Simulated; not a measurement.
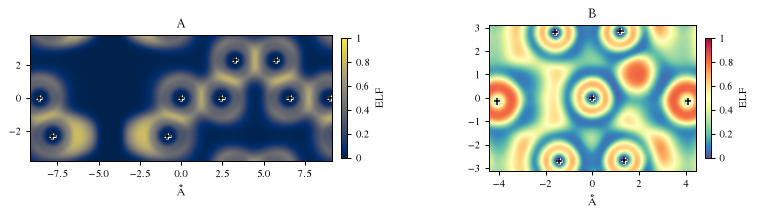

The electron localisation function of 2 systems, each on a plane through atoms (crosses mark nuclei in the plane).

Level of theory: DFT r2SCAN, scalar-relativistic, plane waves, PAW.

System 1: Ge, the (110) plane of the conventional cell. Space group P-6m2; a cell that goes back to a database of computed crystals (as listed there, or changed since), not necessarily the ambient phase; not relaxed (largest force 0.4 eV/Å).

```
CELL_PARAMETERS angstrom
2.00173 -3.46709 0.00000
2.00173 3.46709 0.00000
0.00000 0.00000 17.65265
ATOMIC_POSITIONS crystal
Ge 0.00000 0.00000 0.74432
Ge 0.00000 0.00000 0.88314
Ge 0.00000 0.00000 0.11686
Ge 0.00000 0.00000 0.25568
Ge 0.66667 0.33333 0.69758
Ge 0.33333 0.66667 0.92988
Ge 0.33333 0.66667 0.07012
Ge 0.66667 0.33333 0.30242
```

System 2: Ti2O, the (110) plane of the conventional cell. Space group P2/m; a cell that goes back to a database of computed crystals (as listed there, or changed since), not necessarily the ambient phase; computed without spin polarisation.

```
Ti O
1.0
     4.69566    0.00000   -0.00130
     0.00000    2.92929    0.00000
    -0.28980    0.00000    8.14643
Ti O
6 3
Direct
  0.73711 0.50000 0.08471
  0.25257 0.50000 0.57245
  0.26289 0.50000 0.91529
  0.74743 0.50000 0.42755
  0.73977 0.00000 0.75735
  0.26023 0.00000 0.24265
  0.70164 0.00000 0.25756
  0.29836 0.00000 0.74244
  0.00000 0.00000 0.00000
```

> Match each panel to its system.

Panel A is system 1, Ge: the plane holds Ge. Ge–Ge (2.45 Å): the ELF peaks at about 0.75 between the atoms. Panel B is system 2, Ti2O: the plane holds Ti and O.

Of two timed runs behind this (r2SCAN single point; inputs of 8 to 9 atoms), the shorter took 40 s of wall time and the longer 82 s, on 2 threads of virtual AMD Turin (Zen 5). Launch command: `dft run input.yaml --threads 2 --pin off --max-ram 5120MiB --backend cpu --events-out ev --progress --plain --runs-dir out`. The hosts were shared, so the times are rough. The program was a development build.
